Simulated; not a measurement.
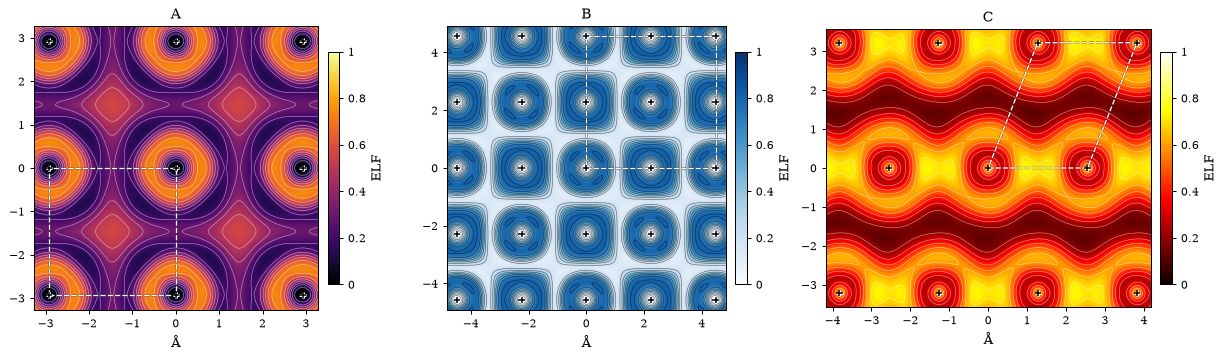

The electron localisation function of 3 systems, each on a plane through atoms (crosses mark nuclei in the plane).

All numbers below come from DFT, PBE, PAW with the program's default frozen-core files, scalar-relativistic.

System 1: Si, the (001) plane of the conventional cell. Space group P-1; changed on purpose from its base cell (equal xy, yz and zx shear strains of +3 %, PAW files); computed pressure about 16 GPa in this cell.

```yaml
crystal:
  lattice:
    - [-0.03825, -0.03825, -2.55000]
    - [-2.23460, 2.31561, -1.27324]
    - [2.26740, 2.38314, -1.20571]
  atoms:
    - { symbol: Si, position: [0.19300, 0.25000, 0.25000] }
    - { symbol: Si, position: [0.80700, 0.75000, 0.75000] }
```

System 2: ZrN, the (11̄0) plane of the conventional cell. Space group I4/mmm; changed on purpose from its base cell (zz strain of -2 %, PAW files); computed pressure about 10 GPa in this cell; computed without spin polarisation.

```
Zr N
1.0
     2.28423   -2.28423    0.00000
     2.28423    2.28423    0.00000
     0.00000    0.00000    4.47709
Zr N
2 2
Cartesian
  0.0000 0.0000 0.0000
  2.2842 0.0000 2.2385
  2.2842 0.0000 0.0000
  0.0000 0.0000 2.2385
```

System 3: Ta, the (001) plane of the conventional cell. Space group I4/mmm; changed on purpose from its base cell (equal xx and yy strain of -2 %, PAW files); computed pressure about 9 GPa in this cell; computed without spin polarisation.

```xyz
2
Lattice="2.0678 -2.0678 0.0000 2.0678 2.0678 0.0000 0.0000 0.0000 4.2200" Properties=species:S:1:pos:R:3 pbc="T T T"
Ta    0.0000    0.0000    0.0000
Ta    2.0678    0.0000    2.1100
```

Question: Which map belongs to which system?

Answer: Panel A is system 3, Ta: the plane holds Ta. Ta–Ta (2.92 Å): the ELF is about 0.30 at the midpoint (no localised pair shows between them). Panel B is system 2, ZrN: the plane holds Zr and N. Zr–N (2.24 Å): the ELF peaks at about 0.80 in the valence shell of N, 0.6 Å from its nucleus, and drops to about 0.15 between the two atoms; no localised pair shows between them. Panel C is system 1, Si: the plane holds Si.

Time and hardware: 3 timed runs behind this needed 3.3 to 41 s of wall time each, on one thread of Arm Neoverse V1. Launch command: `dft run input.yaml --threads 1 --pin off --max-ram 3072MiB --backend cpu --events-out ev --progress --plain --runs-dir out`. The hosts were shared, so the times are rough. The program was a development build.
